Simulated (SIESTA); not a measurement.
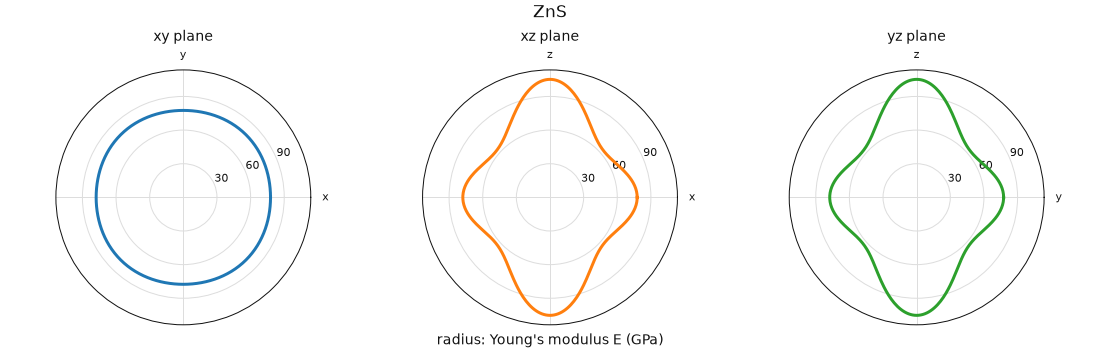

How it was computed, with SIESTA 5.4.2: DFT in numerical atomic orbitals with pseudopotentials, no spin polarisation; elastic constants in Voigt order on the axes of the given cell. Level: PBEsol.

| setting | value |
| --- | --- |
| k mesh | 6×6×4 |
| occupations | Fermi–Dirac |
| smearing width | 0.05 eV |
| potentials | PseudoDojo 0.4 standard NC |
| program settings | basis DZP, mesh cutoff 800 Ry |

The given structure:
```
CELL_PARAMETERS angstrom
3.82462 -0.00007 0.00000
-1.91237 3.31218 0.00000
0.00000 0.00000 6.22966
ATOMIC_POSITIONS crystal
Zn 0.66666 0.33334 0.50414
Zn 0.33334 0.66666 0.00414
S 0.66666 0.33334 0.88086
S 0.33334 0.66666 0.38086
```

**Figure.** Young's modulus as a function of direction in the xy, xz and yz planes for ZnS, space group P6_3mc (No. 186).

Over all directions E runs from 63 to 105 GPa, a ratio of 1.67. E is 78 GPa along x, 78 GPa along y and 105 GPa along z, and 64 GPa along the body diagonal x + y + z. The Hill averages are K = 71 GPa and G = 27 GPa; K/G = 2.61.

Limits of the calculation: short basis over semicore shells; valence orbitals made in semicore potential.

Timing: the PBEsol elastic-constant run behind this (4 atoms in its input) took 14 min (wall time) on one thread of Arm Neoverse V2. The host was shared with other jobs.
